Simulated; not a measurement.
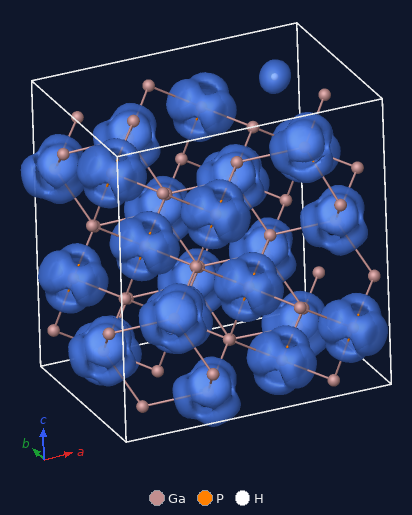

Figure. Ga24P24H (cell charge +1, with a compensating background) (cell with a defect). Isosurface of the ELF at 0.75 (blue), seen slightly off an axis. Core shells and regions of very low density are left out. Sticks mark near contacts.

Computed with an electronic-structure code, DFT PBE, scalar-relativistic, plane waves, PAW.

In a PAW calculation such maps are meaningful between the atoms, not at the nuclei.

### What do the ELF domains correspond to?

The ELF exceeds this value in one region around a hydrogen nucleus and 24 regions on P in which the atom's valence shell and bonds are merged, counted in one cell of 49 atoms. Any copies at cell faces, edges or corners count once. Profiles from the grid: Ga–P (2.36 Å): the ELF peaks at about 0.90 in the valence shell of P, 0.9 Å from its nucleus, and is about 0.75 at the midpoint. Ga–H (2.43 Å): the ELF climbs to about 1 towards the hydrogen.

Run time: the PBE relaxation behind this (49 atoms in its input) took 95 s of wall time on 4 threads of Intel Xeon 6975P-C (Granite Rapids), with a peak memory of 2.7 GiB. The host was shared, so the time is rough. The program was a development build.
